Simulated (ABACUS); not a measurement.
# TiClO (Pmmn) in ABACUS: settings compared

The runs below take TiClO through single point, with SOGGA, r2SCAN, LDA, PBE.

All numbers are computed with ABACUS 3.10.1; they aren't measurements. Logs are shortened: lines on timing, memory, paths and dates and some standing lists are left out, and cuts for length are marked.

## (1) Starting point

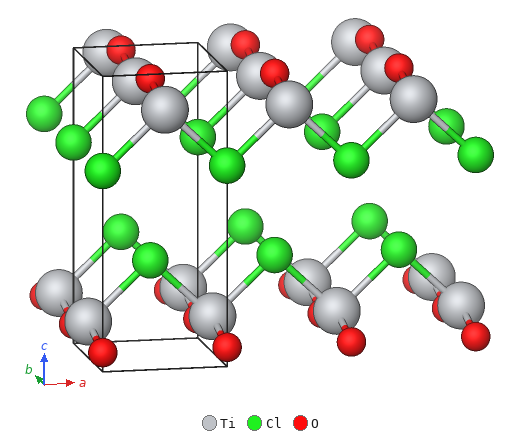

The structure, seen slightly off an axis (titanium light grey, chlorine green, oxygen red).

## (2) Single point, SOGGA

Input file INPUT:

```
INPUT_PARAMETERS
suffix              TiClO
calculation         scf
basis_type          lcao
pseudo_dir          ./
orbital_dir         ./
latname             so
symmetry            1
dft_functional      GGA_X_SOGGA+GGA_C_PBE
ecutwfc             100
pseudo_rcut         7
nspin               1
nbands              30
ks_solver           genelpa
smearing_method     fd
smearing_sigma      0.00367493
scf_thr             1e-07
scf_nmax            100
mixing_type         broyden
mixing_beta         0.7
cal_force           1
cal_stress          1
out_mul             1
```

Input file STRU:

```
ATOMIC_SPECIES
Ti 47.8670 Ti_ONCV_PBE-1.2.upf
Cl 35.4500 Cl_ONCV_PBE-1.2.upf
O 15.9990 O_ONCV_PBE-1.2.upf

NUMERICAL_ORBITAL
Ti_confined-atom_7au_3s2p2d1f.orb
Cl_confined-atom_7au_2s2p1d.orb
O_confined-atom_6au_2s2p1d.orb

LATTICE_CONSTANT
6.3872743012

LATTICE_PARAMETERS
1.1213017751 2.3757396450

ATOMIC_POSITIONS
Direct

Ti
0.0
2
0.5000000000 0.0000000000 0.8780000000 1 1 1
0.0000000000 0.5000000000 0.1220000000 1 1 1

Cl
0.0
2
0.0000000000 0.0000000000 0.6800000000 1 1 1
0.5000000000 0.5000000000 0.3200000000 1 1 1

O
0.0
2
0.0000000000 0.0000000000 0.0650000000 1 1 1
0.5000000000 0.5000000000 0.9350000000 1 1 1
```

Input file KPT:

```
K_POINTS
0
Gamma
8 7 4 0 0 0
```

Potentials or basis: SG15 ONCV 1.2 PBE, DZP LCAO (the cutoffs set its grid).

Command:

```bash
OMP_NUM_THREADS=1 mpirun -np 4 abacus > log
```

running log:

```text
ABACUS v3.10.1

               Atomic-orbital Based Ab-initio Computation at UStc

 ------------------------------------------------------------------------------------

 READING GENERAL INFORMATION
                           global_out_dir = OUT.TiClO/
                           global_in_card = INPUT
                               pseudo_dir = ./
                              orbital_dir = ./
                                    DSIZE = 4
                                    GSIZE = 1

 READING UNITCELL INFORMATION
                                    ntype = 3
                  lattice constant (Bohr) = 6.38727
              lattice constant (Angstrom) = 3.38

 READING ATOM TYPE 1
                               atom label = Ti
                      L=0, number of zeta = 3
                      L=1, number of zeta = 2
                      L=2, number of zeta = 2
                      L=3, number of zeta = 1
             number of atom for this type = 2

 READING ATOM TYPE 2
                               atom label = Cl
                      L=0, number of zeta = 2
                      L=1, number of zeta = 2
                      L=2, number of zeta = 1
             number of atom for this type = 2

 READING ATOM TYPE 3
                               atom label = O
                      L=0, number of zeta = 2
                      L=1, number of zeta = 2
                      L=2, number of zeta = 1
             number of atom for this type = 2

                        TOTAL ATOM NUMBER = 6
DIRECT COORDINATES
    atom                   x                   y                   z     mag                  vx                  vy                  vz
taud_Ti1            0.5000000000        0.0000000000        0.8780000000  0.0000        0.0000000000        0.0000000000        0.0000000000
taud_Ti2            0.0000000000        0.5000000000        0.1220000000  0.0000        0.0000000000        0.0000000000        0.0000000000
taud_Cl1            0.0000000000        0.0000000000        0.6800000000  0.0000        0.0000000000        0.0000000000        0.0000000000
taud_Cl2            0.5000000000        0.5000000000        0.3200000000  0.0000        0.0000000000        0.0000000000        0.0000000000
taud_O1            0.0000000000        0.0000000000        0.0650000000  0.0000        0.0000000000        0.0000000000        0.0000000000
taud_O2            0.5000000000        0.5000000000        0.9350000000  0.0000        0.0000000000        0.0000000000        0.0000000000

                          Volume (Bohr^3) = 694.174
                             Volume (A^3) = 102.866

 Lattice vectors: (Cartesian coordinate: in unit of a_0)
                   +1                  +0                  +0
                   +0             +1.1213                  +0
                   +0                  +0            +2.37574
 Reciprocal vectors: (Cartesian coordinate: in unit of 2 pi/a_0)
                   +1                  -0                  +0
                   -0           +0.891821                  -0
[... 253 lines left out ...]
                                BoxNumber = [ 9, 7, 5 ]

 SETUP EXTENDED REAL SPACE GRID FOR GRID INTEGRATION
                          real space grid = [ 45, 45, 100 ]
                 big cell numbers in grid = [ 9, 9, 20 ]
             meshcell numbers in big cell = [ 5, 5, 5 ]
                        extended fft grid = [ 10, 9, 10 ]
                dimension of extened grid = [ 30, 28, 41 ]
                            UnitCellTotal = 60
              Atom number in sub-FFT-grid = 6
    Local orbitals number in sub-FFT-grid = 104
                                ParaV.nnr = 83494
                                 init_chg = atomic

 LCAO ALGORITHM --------------- ION=   1  ELEC=   1--------------------------------

 Density error is 0.097108791727
----------------------------------------------------------
     Energy           Rydberg                 eV
----------------------------------------------------------
 E_KohnSham     -354.0712221118      -4817.3861185447
 E_Harris       -353.5527156862      -4810.3314767069
 E_Fermi        0.6658167714         9.0589019154
----------------------------------------------------------
[... 124 lines left out ...]
 Density error is 5.23605409971e-08
----------------------------------------------------------
     Energy           Rydberg                 eV
----------------------------------------------------------
 E_KohnSham     -354.6479610542      -4825.2330544189
 E_KS(sigma->0) -354.6460235353      -4825.2066931215
 E_Harris       -354.6479609973      -4825.2330536447
 E_band         -38.1140469588       -518.5682124787
 E_one_elec     -301.4662775561      -4101.6591296125
 E_Hartree      166.5785263896       2266.4171233417
 E_xc           -53.2740734686       -724.8309548441
 E_Ewald        -166.4822613812      -2265.1073707091
 E_entropy(-TS) -0.0038750379        -0.0527225949
 E_descf        0.0000000000         0.0000000000
 E_exx          0.0000000000         0.0000000000
 E_Fermi        0.6159574553         8.3805311182
----------------------------------------------------------

 charge density convergence is achieved
 final etot is -4825.2330544 eV
 EFERMI = 8.3805311182 eV

 STATE ENERGY(eV) AND OCCUPATIONS    NSPIN == 1
 1/60 kpoint (Cartesian) = 0.0000 0.0000 0.0000 (2922 pws)
       1       -50.0985     0.00892857
       2       -50.0684     0.00892857
       3       -26.5191     0.00892857
       4       -26.4194     0.00892857
       5       -26.2995     0.00892857
       6       -26.2198     0.00892857
[... 182 lines left out ...]
      29        9.33420    9.29673e-11
      30        9.36700    4.82463e-11

[... levels at 54 further k points ...]

 correction force for each atom along direction 1 is -1.50815e-07
 correction force for each atom along direction 2 is 4.67325e-08
 correction force for each atom along direction 3 is 1.19513e-05
------------------------------------------------------------------------------------------
 TOTAL-FORCE (eV/Angstrom)
------------------------------------------------------------------------------------------
                       Ti1         0.0000000000         0.0000000000         2.0826286515
                       Ti2         0.0000000000         0.0000000000        -2.0826286515
                       Cl1         0.0000000000         0.0000000000        -1.2306683660
                       Cl2         0.0000000000         0.0000000000         1.2306683660
                        O1         0.0000000000         0.0000000000        -0.2748448862
                        O2         0.0000000000         0.0000000000         0.2748448862
------------------------------------------------------------------------------------------

----------------------------------------------------------------
 TOTAL-STRESS (KBAR)
----------------------------------------------------------------
       -41.2303263638         0.0000000000         0.0000000000
         0.0000000000       -16.0660605831         0.0000000000
         0.0000000000         0.0000000000        31.5913292953
----------------------------------------------------------------
 TOTAL-PRESSURE: -8.568353 KBAR

 --------------------------------------------
 !FINAL_ETOT_IS -4825.2330544189471766 eV
 --------------------------------------------
```

stdout:

```text
ABACUS v3.10.1

               Atomic-orbital Based Ab-initio Computation at UStc

 dft_functional readin is: GGA_X_SOGGA+GGA_C_PBE
 dft_functional in pseudopot file is: PBE
[... 50 lines left out ...]
 GE13    -4.82523305e+03   2.60633910e-10   5.2361e-08   0.66
----------------------------------------------------------------
 TOTAL-STRESS (KBAR)
----------------------------------------------------------------
       -41.2303263638         0.0000000000         0.0000000000
         0.0000000000       -16.0660605831         0.0000000000
         0.0000000000         0.0000000000        31.5913292953
----------------------------------------------------------------
 TOTAL-PRESSURE: -8.568353 KBAR
```

mulliken.txt:

```text
 0
CALCULATE THE MULLIkEN ANALYSIS FOR EACH ATOM
 Total charge:	50
Decomposed Mulliken populations
0                             Zeta of Ti              Spin 1
[... 73 lines left out ...]

fz^3                                   0              0.0200
fxz^2                                  0              0.0341
fyz^2                                  0              0.0236
fzx^2-zy^2                             0              0.0503
fxyz                                   0              0.0189
fx^3-3*xy^2                            0              0.0335
f3yx^2-y^3                             0              0.0340
SUM OVER M                                            0.2145
SUM OVER M+Zeta                                       0.2145

SUM OVER M+Zeta+L                                    11.1828

Total Charge on atom:                 Ti             11.1828
[... 109 lines left out ...]
SUM OVER M+Zeta+L                                     6.6297

Total Charge on atom:                  O              6.6297
```

It took 11 s on 4 MPI ranks of AMD EPYC 9R45 (Zen 5), shared host; peak memory 0.6 GiB.

What came out:

```yaml
Free_energy: -4825.2331 eV
Pressure: -0.9 GPa
Largest_force: 2.083 eV/Å
Band_gap_on_the_k_mesh: none (metal or under the smearing width)
Mulliken_charges: Ti +0.82; Cl -0.19; O -0.63 e
```

Forces on the atoms (eV/Å):
```
Ti   0.000  0.000  2.083
Ti   0.000  0.000 -2.083
Cl   0.000  0.000 -1.231
Cl   0.000  0.000  1.231
O    0.000  0.000 -0.275
O    0.000  0.000  0.275
```

Stress tensor (GPa, compression positive):
```
-4.12  0.00  0.00
 0.00 -1.61  0.00
 0.00  0.00  3.16
```

Caveat: the atomic orbitals were generated for these runs and aren't a published set; Mulliken charges move with the basis; the potentials were made for another functional, which shifts forces and pressure; the cell's inner coordinates are idealised or old, which leaves forces on the atoms; the basis of atomic orbitals isn't converged, which shifts pressures, moduli and gaps; semilocal functionals often make such compounds metallic where correlation or magnetic order opens a gap, which also shifts bond lengths.

## (3) Single point, r2SCAN

INPUT, as its differences from that of step 2:

```diff
@@ -8,3 +8,3 @@
 symmetry            1
-dft_functional      GGA_X_SOGGA+GGA_C_PBE
+dft_functional      MGGA_X_R2SCAN+MGGA_C_R2SCAN
 ecutwfc             100
@@ -22,2 +22,3 @@
 cal_stress          1
+mixing_tau          1
 out_mul             1
```

STRU is that of step 2.

KPT is that of step 2.

Potentials or basis: SG15 ONCV 1.2 PBE, DZP LCAO (the cutoffs set its grid).

Command:

```bash
OMP_NUM_THREADS=1 mpirun -np 4 abacus > log
```

Run time: 31 s. Hardware: 4 MPI ranks of AMD EPYC 9R45 (Zen 5), shared host; peak memory 0.6 GiB.

The run converged. Its results:

| Item | Value |
| --- | --- |
| Free energy | -4841.8281 eV |
| Pressure | 1.0 GPa |
| Largest force | 1.940 eV/Å |
| Band gap on the k mesh | none (metal or under the smearing width) |
| Mulliken charges | Ti +1.21; Cl -0.32; O -0.89 e |

Forces in eV/Å, atoms in the order of the input:
```
Ti   0.000  0.000  1.940
Ti   0.000  0.000 -1.940
Cl   0.000  0.000 -1.468
Cl   0.000  0.000  1.468
O    0.000  0.000 -0.349
O    0.000  0.000  0.349
```

Stress tensor (GPa, compression positive):
```
-1.72  0.00  0.00
 0.00 -0.65  0.00
 0.00  0.00  5.26
```

Levels at points of the mesh, in eV from the Fermi level:
```csv
k point,band 22,band 23,band 24,band 25,band 26,band 27
"(0.00, 0.00, 0.00)",-4.90,-4.73,-4.35,-0.61,-0.37,-0.17
"(0.50, 0.00, 0.00)",-5.02,-4.72,-4.72,0.07,0.07,0.65
"(0.00, 0.00, 0.50)",-4.96,-4.90,-4.38,-0.58,-0.37,-0.18
"(0.50, 0.00, 0.50)",-5.07,-4.72,-4.72,0.08,0.08,0.65
```

Caveat: the atomic orbitals were generated for these runs and aren't a published set; Mulliken charges move with the basis; the potentials were made for another functional, which shifts forces and pressure; the cell's inner coordinates are idealised or old, which leaves forces on the atoms; the basis of atomic orbitals isn't converged, which shifts pressures, moduli and gaps; semilocal functionals often make such compounds metallic where correlation or magnetic order opens a gap, which also shifts bond lengths.

[end of part 1 of 2]
